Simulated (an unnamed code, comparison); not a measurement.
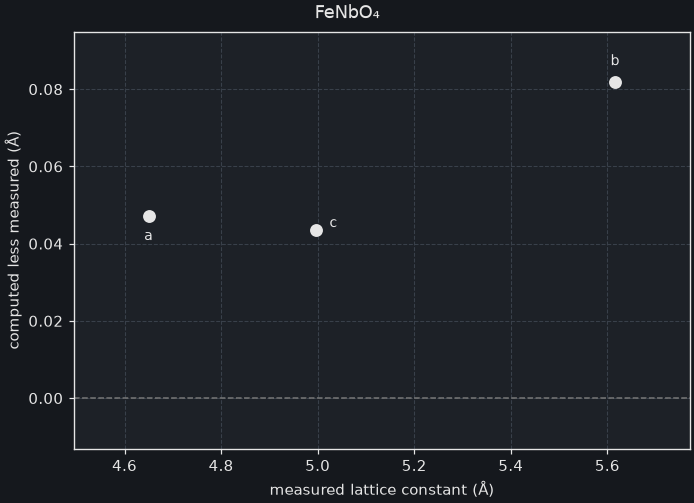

Computed with the unnamed code: density functional and related methods for the ideal system with static nuclei, beside a published experiment.

```tsv
setting	value
measurement temperature	300 K
method	PBE+U
wave cutoff	420 eV
k mesh	4x4x4
```

**Figure.** Comparison of calculated and measured values of the lattice constant for FeNbO₄, space group P2/c (No. 13). The deviations are plotted against the measured values.

The measurement: XRD Rietveld refinement; powder.

The mean deviation, computed less measured, is 0.057 Å and the mean absolute deviation 0.057 Å; every computed value is too high. The largest miss is that of b: 5.698 computed against 5.616 Å measured. The values, computed (measured): a 4.697 (4.650); b 5.698 (5.616); c 5.039 (4.996).

Keep in mind: about the measurement of a: sample contains Nb2O5, NbO2 and Fe2O3 impurities; modest refinement quality (chi2 about 7); same axis in the same P2/c setting; 300 K against static lattice; about the measurement of b: sample contains Nb2O5, NbO2 and Fe2O3 impurities; modest refinement quality (chi2 about 7); same axis in the same P2/c setting; 300 K against static lattice; about the measurement of c: sample contains Nb2O5, NbO2 and Fe2O3 impurities; modest refinement quality (chi2 about 7); same axis in the same P2/c setting; 300 K against static lattice.

Notes kept with the whole set of runs made for this paper; some concern runs or levels that aren't shown here:
- the PBE+U run may lie on a higher electronic state than the lowest, so its differences and fits are less sure
- the PBE run may lie on a higher electronic state than the lowest, so its differences and fits are less sure
- the r2SCAN run may lie on a higher electronic state than the lowest, so its differences and fits are less sure
- Runs in an order other than the parallel one start from the cell relaxed with parallel moments.
- Several PBE runs start on purpose from the saved state of the run before and warn of a different spin seed; their moments stay within 0.005 μB of the ground state's.
- Several PBE+U runs start on purpose from the saved state of the run before and warn of a different spin seed; their moments stay within 0.005 μB of the ground state's.
- Several r2SCAN runs start on purpose from the saved state of the run before and warn of a different spin seed; their moments stay within 0.005 μB of the ground state's.
- Under +U the open shells can settle in a state that is not the lowest; the run searched for lower states on a coarse mesh only.

Wall time of the runs with 12 atoms in the input, where recorded: PBE+U cell relaxation, 92 s on 8 threads of Intel Xeon at 2.5 GHz (Skylake/Cascade Lake); PBE cell relaxation, 1.7 min on 4 threads of Intel Xeon at 2.5 GHz (Skylake/Cascade Lake); r2SCAN cell relaxation, 3.1 min on 8 threads of Arm Neoverse N1. Launch command of the longest: `dft run input.yaml --threads 8 --pin off --max-ram 22528MiB --backend cpu --events-out ev --progress --plain --runs-dir out`. This isn't a like-for-like benchmark. The hosts were shared, and the unnamed code was a development build.
